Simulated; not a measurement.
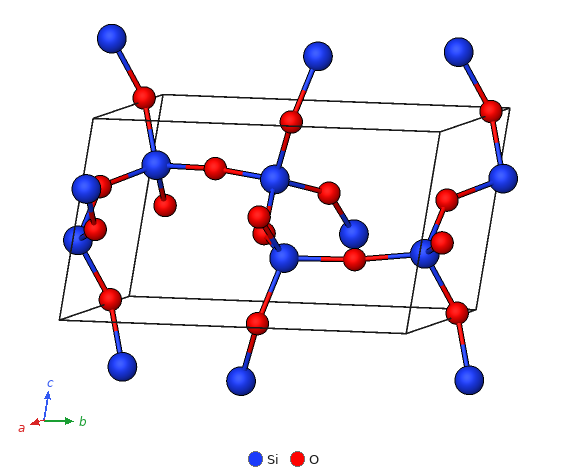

A ball-and-stick rendering, viewed slightly off an axis. The edges of the conventional unit cell are marked. Every bond is drawn to its end, so some atoms lie outside the box.

SiO$_{2}$, space group P2_1 (No. 4), a = 4.97 Å, b = 8.32 Å, c = 4.97 Å, α = 90.00°, β = 118.95°, γ = 90.00°.

Setup: DFT PBEsol, scalar-relativistic, plane waves, PAW; E_cut = 420 eV, k-points about 0.24 Å⁻¹ apart, Gaussian smearing of 0.02 eV, no spin polarisation.

### Classify it as metallic or gapped, with the value.

An insulator at this level, with a gap of 5.60 eV on the k-mesh (the true edges may lie between mesh points, so the gap can be somewhat smaller).

The initial geometry was a structure listed in the Materials Project. The cell was then strained or its atoms displaced on purpose. The atoms were relaxed in a fixed cell with DFT PBEsol, scalar-relativistic, plane waves, PAW.

Time and hardware: the PBEsol relaxation behind this (12 atoms in its input) took 1.9 min of wall time on 2 threads of Arm Neoverse V1, with a peak memory of 0.63 GiB. The host was shared with other jobs. The program was a development build.
